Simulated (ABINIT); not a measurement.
# Geometry relaxation, with input and output: SiO₂ (part 1 of 4)

- system: SiO₂ (9 atoms in the cell)
- method: Kohn-Sham DFT of a periodic cell, PBEsol, JTH PAW PBE v2.0, no spin polarisation (ABINIT 10.8.3)

The structure derives from a Materials Project entry.

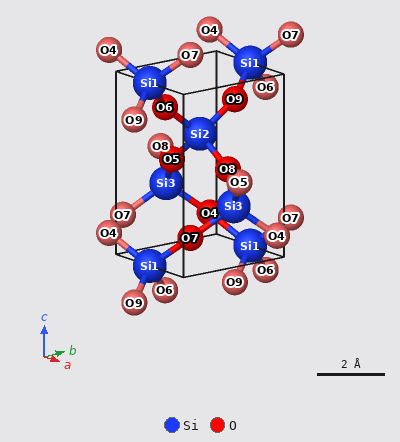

**Figure 1.** The input geometry (ball-and-stick view of the cell of the calculation, seen slightly off an axis; neighbours outside the cell are drawn fainter; atoms are numbered from 1 in the order of the input). Near neighbours in the crystal (not all of them lie inside the picture): Si has 4 O at 1.61 Å; O has 2 Si at 1.61 Å.

Results in brief:

- outcome: converged
- space group (tolerance 0.01 Å): P6₄22 (181)
- electrons treated: 48
- free energy: −2965.9879 eV
- Fermi energy: 4.096 eV
- gap on the k-point mesh: 5.59 eV
- pressure: −0.01 GPa
- final volume: 123.45 Å³
- largest force (length of the vector) at the end: under 0.001 eV/Å
- final cell: a = 5.068 Å, b = 5.068 Å, c = 5.549 Å, α = 90.00°, β = 90.00°, γ = 120.00°
- hardware: 4 threads of Intel Xeon @ 2.50GHz (Skylake/Cascade Lake), 64 GiB of memory available, shared host
- wall time: 4.3 min (CPU time 17 min)
- peak memory: 0.72 GiB

Input:
```
# Pseudopotentials
pp_dirpath "./"
pseudos "Si.GGA_PBE-JTH.xml, O.GGA_PBE-JTH.xml"

# Structure
acell 3*1.0
rprim
     9.5630010593     0.0000000000     0.0000000000
    -4.7815005296     8.2818018537     0.0000000000
     0.0000000000     0.0000000000    10.4716401157
ntypat 2
znucl 14 8
natom 9
typat 1 1 1 2 2 2 2 2 2
xred
     0.5000000000     0.0000000000     0.0000000000
     0.5000000000     0.5000000000     0.6666666667
     0.0000000000     0.5000000000     0.3333333333
     0.2086053700     0.7913946300     0.1666666667
     0.2086053700     0.4172107400     0.5000000000
     0.4172107400     0.2086053700     0.8333333333
     0.7913946300     0.2086053700     0.1666666667
     0.7913946300     0.5827892600     0.5000000000
     0.5827892600     0.7913946300     0.8333333333
chkprim 0
chksymtnons 0
tolsym 1.0e-6

# Plane-wave basis
ecut 23.0
pawecutdg 45.0
pawxcdev 0
pawovlp -1

# k points
kptopt 1
ngkpt 5 5 4
nshiftk 1
shiftk 0.0 0.0 0.0

# Exchange and correlation
ixc -116133

# Bands and occupations
nband 30
occopt 3
tsmear 0.05 eV

# SCF cycle
nstep 100
tolvrs 1.0e-9

# Output
iomode 3
prtwf 0
prtden 0
prteig 0
prtebands 0
enunit 1

# Relaxation
ionmov 2
ntime 60
tolmxf 5.0e-5
optcell 2
dilatmx 1.08
ecutsm 0.5
```

Run as:
```bash
mpirun --bind-to none -np 4 abinit run.abi > log 2>&1
```

Log:
```
.Version 10.8.3 of ABINIT
 Symmetries : space group P6_4 2 2 (#181); Bravais hP (primitive hexag.)
================================================================================
 Values of the parameters that define the memory need of the present run
     intxc =       0    ionmov =       2      iscf =      17    lmnmax =       8
     lnmax =       4     mgfft =      50  mpssoang =       2    mqgrid =    3416
     natom =       9  nloc_mem =       2    nspden =       1   nspinor =       1
    nsppol =       1      nsym =      12    n1xccc =       1    ntypat =       2
    occopt =       3   xclevel =       2
       mpw =        5528          nfft =      115200          nkpt =          15
Pmy_natom=         3
 PAW method is used; the additional fine FFT grid is defined by:
   mgfftf=        72    nfftf =    294912
================================================================================
================================================================================

--------------------------------------------------------------------------------
------------- Echo of variables that govern the present computation ------------
--------------------------------------------------------------------------------
 -outvars: echo values of preprocessed input variables --------
            acell      1.0000000000E+00  1.0000000000E+00  1.0000000000E+00 Bohr
              amu      2.80855000E+01  1.59994000E+01
          chkprim           0
      chksymtnons           0
          dilatmx      1.08000000E+00
             ecut      2.30000000E+01 Hartree
           ecutsm      5.00000000E-01 Hartree
           enunit           1
           ionmov           2
              ixc     -116133
         kptrlatt        5    0    0      0    5    0      0    0    4
          kptrlen      4.18865605E+01
            natom           9
            nband          30
            ngfft          48      48      50
          ngfftdg          64      64      72
             nkpt          15
            nstep         100
             nsym          12
            ntime          60
           ntypat           2
           occopt           3
          optcell           2
        pawecutdg      4.50000000E+01 Hartree
          pawovlp     -1.0000000000E+00
         pawxcdev           0
           prtden           0
        prtebands           0
           prteig           0
            prtwf           0
            rprim      9.5630010593E+00  0.0000000000E+00  0.0000000000E+00
                      -4.7815005296E+00  8.2818018537E+00  0.0000000000E+00
                       0.0000000000E+00  0.0000000000E+00  1.0471640116E+01
          spgroup         181
           tolsym      1.00000000E-06
           tolvrs      1.00000000E-09
           tsmear      1.83746611E-03 Hartree
            typat      1  1  1  2  2  2  2  2  2
           useylm           1
           xangst      2.5302611125E+00  0.0000000000E+00 -1.0253563380E-16
                       1.2651305563E+00  2.1912704016E+00  3.6942355375E+00
                      -1.2651305562E+00  2.1912704016E+00  1.8471177687E+00
                      -9.4678294577E-01  3.4683192574E+00  9.2355888437E-01
                       1.1039095273E-11  1.8284430916E+00  2.7706766531E+00
                       1.5834781667E+00  9.1422154580E-01  4.6177944219E+00
                       3.4770440583E+00  9.1422154580E-01  9.2355888437E-01
                       2.5302611125E+00  2.5540977116E+00  2.7706766531E+00
                       9.4678294581E-01  3.4683192574E+00  4.6177944219E+00
            xcart      4.7815005296E+00  0.0000000000E+00 -1.9376426603E-16
                       2.3907502648E+00  4.1409009268E+00  6.9810934105E+00
                      -2.3907502648E+00  4.1409009268E+00  3.4905467052E+00
                      -1.7891604682E+00  6.5541735137E+00  1.7452733526E+00
                       2.0860866744E-11  3.4552566799E+00  5.2358200578E+00
                       2.9923400614E+00  1.7276283400E+00  8.7263667631E+00
                       6.5706609979E+00  1.7276283400E+00  1.7452733526E+00
                       4.7815005297E+00  4.8265451738E+00  5.2358200578E+00
                       1.7891604683E+00  6.5541735137E+00  8.7263667631E+00
             xred      5.0000000000E-01  0.0000000000E+00 -1.8503717077E-17
                       5.0000000000E-01  5.0000000000E-01  6.6666666667E-01
                       7.0234581235E-18  5.0000000000E-01  3.3333333333E-01
                       2.0860537000E-01  7.9139463000E-01  1.6666666667E-01
                       2.0860537000E-01  4.1721074000E-01  5.0000000000E-01
                       4.1721074000E-01  2.0860537000E-01  8.3333333333E-01
                       7.9139463000E-01  2.0860537000E-01  1.6666666667E-01
                       7.9139463000E-01  5.8278926000E-01  5.0000000000E-01
                       5.8278926000E-01  7.9139463000E-01  8.3333333333E-01
            znucl       14.00000    8.00000

================================================================================

 chkinp: Checking input parameters for consistency.

================================================================================
== DATASET  1 ==================================================================

--- !DatasetInfo
iteration_state: {dtset: 1, }
dimensions: {natom: 9, nkpt: 15, mband: 30, nsppol: 1, nspinor: 1, nspden: 1, mpw: 5528, }
cutoff_energies: {ecut:  23.0, pawecutdg:  45.0, }
electrons: {nelect:   4.80000000E+01, charge:   0.00000000E+00, occopt:   3.00000000E+00, tsmear:   1.83746611E-03, }
meta: {optdriver: 0, ionmov: 2, optcell: 2, iscf: 17, paral_kgb: 0, }
...

 Real(R)+Recip(G) space primitive vectors, cartesian coordinates (Bohr,Bohr^-1):
 R(1)=  9.5630011  0.0000000  0.0000000  G(1)=  0.1045697  0.0603733  0.0000000
 R(2)= -4.7815005  8.2818019  0.0000000  G(2)=  0.0000000  0.1207467  0.0000000
 R(3)=  0.0000000  0.0000000 10.4716401  G(3)=  0.0000000  0.0000000  0.0954960
 Unit cell volume ucvol=  8.2934217E+02 bohr^3
 Angles (23,13,12)=  9.00000000E+01  9.00000000E+01  1.20000000E+02 degrees

 Coarse grid specifications (used for wave-functions):

 getcut: wavevector=  0.0000  0.0000  0.0000  ngfft=  48  48  50
         ecut(hartree)=     26.827   => boxcut(ratio)=   2.04787

 Fine grid specifications (used for densities):

 getcut: wavevector=  0.0000  0.0000  0.0000  ngfft=  64  64  72
         ecut(hartree)=     52.488   => boxcut(ratio)=   2.05206

--- Pseudopotential description ------------------------------------------------
- pspini: atom type   1  psp file is ./Si.GGA_PBE-JTH.xml
 Pseudopotential format is: paw10
 basis_size (lnmax)=  4 (lmn_size=  8), orbitals=   0   0   1   1
 Spheres core radius: rc_sph= 1.90944987
 Shapefunction is BESSEL type: shapef(r,l)=aa(1,l)*jl(q(1,l)*r)+aa(2,l)*jl(q(2,l)*r)
 Radius for shape functions =  1.60149249
 Compensation charge density is not taken into account in XC energy/potential

- pspini: atom type   2  psp file is ./O.GGA_PBE-JTH.xml
 Pseudopotential format is: paw10
 basis_size (lnmax)=  4 (lmn_size=  8), orbitals=   0   0   1   1
 Spheres core radius: rc_sph= 1.41465230
 Shapefunction is SIN type: shapef(r)=[sin(pi*r/rshp)/(pi*r/rshp)]**2
 Radius for shape functions =  1.20231231
 Compensation charge density is not taken into account in XC energy/potential

   2.00391564E+03                                ecore*ucvol(ha*bohr**3)
--------------------------------------------------------------------------------

================================================================================

=== [ionmov= 2] Broyden-Fletcher-Goldfarb-Shanno method (forces)
================================================================================

--- Iteration: ( 1/60) Internal Cycle: (1/1)
--------------------------------------------------------------------------------

---SELF-CONSISTENT-FIELD CONVERGENCE--------------------------------------------

--- !BeginCycle
iteration_state: {dtset: 1, itime: 1, icycle: 1, }
solver: {iscf: 17, nstep: 100, nline: 4, wfoptalg: 10, }
tolerances: {tolvrs: 1.00E-09, }
...

     iter   Etot(hartree)      deltaE(h)  residm     nres2
 ETOT  1  -109.23957969446    -1.092E+02 4.478E-02 1.556E+02
 ETOT  2  -109.03763399554     2.019E-01 8.413E-03 5.051E+01
 ETOT  3  -108.99667595339     4.096E-02 3.296E-03 3.415E+00
 ETOT  4  -108.99692137033    -2.454E-04 1.023E-03 6.956E-02
 ETOT  5  -108.99765371808    -7.323E-04 7.120E-04 1.301E-02
 ETOT  6  -108.99789453896    -2.408E-04 9.457E-04 1.843E-03
 ETOT  7  -108.99795530273    -6.076E-05 3.859E-04 1.882E-04
 ETOT  8  -108.99796461747    -9.315E-06 3.059E-04 5.062E-05
 ETOT  9  -108.99796646478    -1.847E-06 2.240E-04 1.314E-06
 ETOT 10  -108.99796712883    -6.641E-07 1.933E-04 9.618E-07
 ETOT 11  -108.99796737087    -2.420E-07 1.610E-04 3.919E-07
 ETOT 12  -108.99796745981    -8.894E-08 1.185E-04 1.495E-07
 ETOT 13  -108.99796749439    -3.457E-08 8.939E-05 4.176E-09
 ETOT 14  -108.99796750807    -1.369E-08 6.042E-05 9.822E-09
 ETOT 15  -108.99796751350    -5.428E-09 4.318E-05 4.164E-10

 At SCF step   15       nres2   =  4.16E-10 < tolvrs=  1.00E-09 =>converged.

 Cartesian components of stress tensor (hartree/bohr^3)
  sigma(1 1)= -3.25929001E-05  sigma(3 2)=  0.00000000E+00
  sigma(2 2)= -3.25929000E-05  sigma(3 1)=  0.00000000E+00
  sigma(3 3)= -3.16346629E-05  sigma(2 1)= -1.73930641E-14

--- !ResultsGS
iteration_state: {dtset: 1, itime: 1, icycle: 1, }
comment   : Summary of ground state results
lattice_vectors:
- [  9.5630011,   0.0000000,   0.0000000, ]
- [ -4.7815005,   8.2818019,   0.0000000, ]
- [  0.0000000,   0.0000000,  10.4716401, ]
lattice_lengths: [   9.56300,    9.56300,   10.47164, ]
lattice_angles: [ 90.000,  90.000, 120.000, ] # degrees, (23, 13, 12)
lattice_volume:   8.2934217E+02
convergence: {deltae: -5.428E-09, res2:  4.164E-10, residm:  4.318E-05, diffor: null, }
etotal    :  -1.08997968E+02
entropy   :   0.00000000E+00
fermie    :   1.51791794E-01
cartesian_stress_tensor: # hartree/bohr^3
- [ -3.25929001E-05,  -1.73930641E-14,   0.00000000E+00, ]
- [ -1.73930641E-14,  -3.25929000E-05,   0.00000000E+00, ]
- [  0.00000000E+00,   0.00000000E+00,  -3.16346629E-05, ]
pressure_GPa:   9.4952E-01
xred      :
- [  5.0000E-01,   0.0000E+00,  -1.8504E-17, Si]
- [  5.0000E-01,   5.0000E-01,   6.6667E-01, Si]
- [  7.0235E-18,   5.0000E-01,   3.3333E-01, Si]
- [  2.0861E-01,   7.9139E-01,   1.6667E-01,  O]
- [  2.0861E-01,   4.1721E-01,   5.0000E-01,  O]
- [  4.1721E-01,   2.0861E-01,   8.3333E-01,  O]
- [  7.9139E-01,   2.0861E-01,   1.6667E-01,  O]
- [  7.9139E-01,   5.8279E-01,   5.0000E-01,  O]
- [  5.8279E-01,   7.9139E-01,   8.3333E-01,  O]
cartesian_forces: # hartree/bohr
- [  1.05588398E-28,   2.40933816E-20,  -5.71415364E-30, ]
- [  7.74314916E-29,   2.40933817E-20,  -5.71415364E-30, ]
- [ -2.11176795E-29,   2.40933816E-20,   4.57132291E-29, ]
- [ -1.02389380E-03,   5.91145360E-04,  -5.71415364E-30, ]
- [ -0.00000000E+00,  -1.18229072E-03,  -5.71415364E-30, ]
- [ -1.02389380E-03,  -5.91145360E-04,  -1.08568919E-28, ]
- [  1.02389380E-03,  -5.91145360E-04,  -5.71415364E-30, ]
- [ -0.00000000E+00,   1.18229072E-03,  -5.71415364E-30, ]
- [  1.02389380E-03,   5.91145360E-04,   9.71406119E-29, ]
force_length_stats: {min:   2.40933816E-20, max:   1.18229072E-03, mean:   7.88193814E-04, }
...

 Integrated electronic density in atomic spheres:
 ------------------------------------------------
 Atom  Sphere_radius  Integrated_density
    1        1.90945          2.00644249
    2        1.90945          2.00644249
    3        1.90945          2.00644249
    4        1.41465          4.72352451
    5        1.41465          4.72352451
    6        1.41465          4.72352451
    7        1.41465          4.72352451
    8        1.41465          4.72352451
    9        1.41465          4.72352451

---OUTPUT-----------------------------------------------------------------------

 Cartesian coordinates (xcart) [bohr]
  4.78150052965000E+00  0.00000000000000E+00 -1.93764266033976E-16
  2.39075026485000E+00  4.14090092685000E+00  6.98109341046667E+00
 -2.39075026480000E+00  4.14090092685000E+00  3.49054670523333E+00
 -1.78916046818193E+00  6.55417351374223E+00  1.74527335261667E+00
  2.08608667444141E-11  3.45525667991555E+00  5.23582005785000E+00
  2.99234006143893E+00  1.72762833995777E+00  8.72636676308333E+00
  6.57066099788193E+00  1.72762833995777E+00  1.74527335261667E+00
  4.78150052967914E+00  4.82654517378445E+00  5.23582005785000E+00
  1.78916046826107E+00  6.55417351374223E+00  8.72636676308333E+00
 Reduced coordinates (xred)
  5.00000000000000E-01  0.00000000000000E+00 -1.85037170770859E-17
  5.00000000000000E-01  5.00000000000000E-01  6.66666666666667E-01
  7.02345812351005E-18  5.00000000000000E-01  3.33333333333333E-01
  2.08605370000000E-01  7.91394630000000E-01  1.66666666666667E-01
  2.08605370000000E-01  4.17210740000000E-01  5.00000000000000E-01
  4.17210740000000E-01  2.08605370000000E-01  8.33333333333333E-01
  7.91394630000000E-01  2.08605370000000E-01  1.66666666666667E-01
  7.91394630000000E-01  5.82789260000000E-01  5.00000000000000E-01
  5.82789260000000E-01  7.91394630000000E-01  8.33333333333333E-01
 Cartesian forces (fcart) [Ha/bohr]; max,rms= 1.18229E-03 5.57337E-04 (free atoms)
  1.05588397661101E-28  2.40933816148531E-20 -5.71415364292645E-30
  7.74314916181405E-29  2.40933816636223E-20 -5.71415364292645E-30
 -2.11176795322201E-29  2.40933815904685E-20  4.57132291434116E-29
 -1.02389379839814E-03  5.91145360138026E-04 -5.71415364292645E-30
 -0.00000000000000E+00 -1.18229072026369E-03 -5.71415364292645E-30
 -1.02389379839814E-03 -5.91145360125663E-04 -1.08568919215603E-28
  1.02389379839814E-03 -5.91145360138026E-04 -5.71415364292645E-30
 -0.00000000000000E+00  1.18229072026369E-03 -5.71415364292645E-30
  1.02389379839814E-03  5.91145360125663E-04  9.71406119297497E-29
 Gradient of E wrt nuclear positions in reduced coordinates (gred)
 -1.00974195868290E-27 -1.99536612014921E-19  5.98365605145419E-29
 -7.40477436367456E-28 -1.99536612553450E-19  5.98365605145419E-29
  2.01948391736579E-28 -1.99536612418818E-19 -4.78692484116335E-28
  9.79149747869212E-03 -9.79149747869212E-03  5.98365605145419E-29
  0.00000000000000E+00  9.79149747869213E-03  5.98365605145419E-29
  9.79149747869213E-03 -1.71167592370168E-19  1.13689464977630E-27
 -9.79149747869212E-03  9.79149747869212E-03  5.98365605145419E-29
  0.00000000000000E+00 -9.79149747869213E-03  5.98365605145419E-29
 -9.79149747869212E-03 -6.65641127419037E-19 -1.01722152874721E-27
 Scale of Primitive Cell (acell) [bohr]
  1.00000000000000E+00  1.00000000000000E+00  1.00000000000000E+00
 Real space primitive translations (rprimd) [bohr]
  9.56300105930000E+00  0.00000000000000E+00  0.00000000000000E+00
 -4.78150052960000E+00  8.28180185370000E+00  0.00000000000000E+00
  0.00000000000000E+00  0.00000000000000E+00  1.04716401157000E+01
 Unitary Cell Volume (ucvol) [Bohr^3]=  8.29342167877732E+02
 Angles (23,13,12)= [degrees]
  9.00000000000000E+01  9.00000000000000E+01  1.19999999999954E+02
 Lengths [Bohr]
  9.56300105930000E+00  9.56300105921325E+00  1.04716401157000E+01
 Stress tensor in cartesian coordinates (strten) [Ha/bohr^3]
 -3.25929000570841E-05 -1.73930641479352E-14  0.00000000000000E+00
 -1.73930641479352E-14 -3.25929000074814E-05  0.00000000000000E+00
  0.00000000000000E+00  0.00000000000000E+00 -3.16346628842436E-05
 Total energy (etotal) [Ha]= -1.08997967513500E+02

--- Iteration: ( 2/60) Internal Cycle: (1/1)
--------------------------------------------------------------------------------

---SELF-CONSISTENT-FIELD CONVERGENCE--------------------------------------------

--- !BeginCycle
iteration_state: {dtset: 1, itime: 2, icycle: 1, }
solver: {iscf: 17, nstep: 100, nline: 4, wfoptalg: 10, }
tolerances: {tolvrs: 1.00E-09, }
...
```
